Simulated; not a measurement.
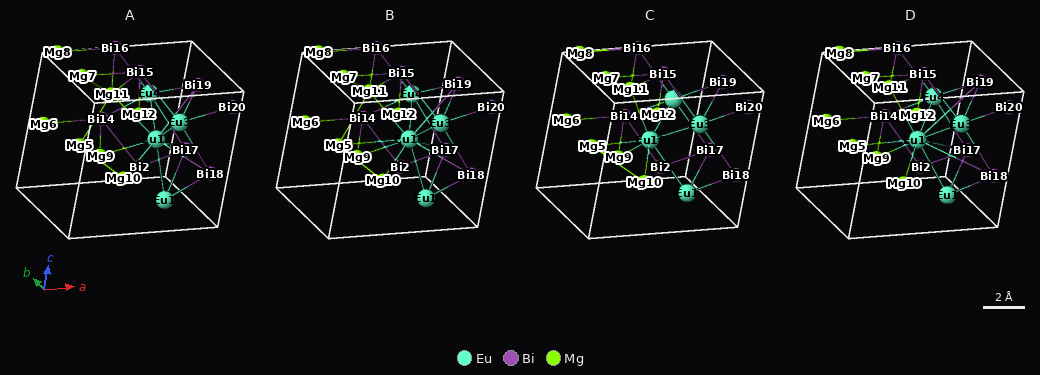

4 geometries from one relaxation of a defect cell of composition EuMg2Bi2, in shuffled order. Style: ball-and-stick. Shown: the cell of the calculation (origin shifted), slightly off an axis.

Atoms near the defect were shaken at random by about 0.03 Å in each direction, so part of the fall in energy undoes that.

Level of theory: DFT PBEsol, scalar-relativistic, plane waves, PAW. Settings: plane-wave cutoff 420 eV; k-point mesh 3 × 3 × 3; occupations gaussian; smearing width 0.05 eV; collinear spin; atoms relaxed in a fixed cell; force threshold 0.03 eV/Å; at most 40 steps.

Q: Put them in the order of the run, from the start to the converged end.

A: C, D, B, A. They are steps 0, 2, 5, 8, at +1.644 eV per cell of the calculation, +0.857 eV per cell of the calculation, +0.176 eV per cell of the calculation relative to the last. Over 8 geometry steps the energy falls by 1.644 eV per cell of the calculation. Largest force component: 1.6 eV/Å at the start, 0.019 eV/Å at the end. Eu13 moves most: 1.33 Å along +a. Largest moves by element: Eu 1.33 Å, Mg 0.38 Å, Bi 0.28 Å. The cell doesn't change. Some distances before and after: Eu13–Bi18 4.681 → 3.391 Å, Eu13–Bi17 4.607 → 3.389 Å, Eu13–Bi19 4.600 → 3.389 Å, Mg5–Eu13 3.011 → 3.958 Å. New near contacts form, among them: Eu13–Bi17 (4.61 → 3.39 Å), Eu13–Bi18 (4.68 → 3.39 Å), Eu13–Bi19 (4.60 → 3.39 Å). Near contacts open, among them: Mg5–Eu13 (3.01 → 3.96 Å). Bond angles that change, for instance: Eu13–Eu3–Bi20 178.6° → 145.7°, Eu13–Eu4–Bi20 178.3° → 145.7°, Mg9–Eu13–Mg11 111.2° → 79.2°.

Limits of the set-up: the periodic images lie only 7.7 Å apart, so the values are limited by the cell's size; 4f states are treated without a Hubbard U.

The PBEsol relaxation behind this (20 atoms in its input) took 14 min on 8 threads of Arm Neoverse V2, with a peak memory of 5.2 GiB. The command was `dft run input.yaml --threads 8 --pin off --max-ram 14336MiB --backend cpu --events-out ev --progress --plain --runs-dir out`. The host was shared, so the time is rough. The program was a development build.
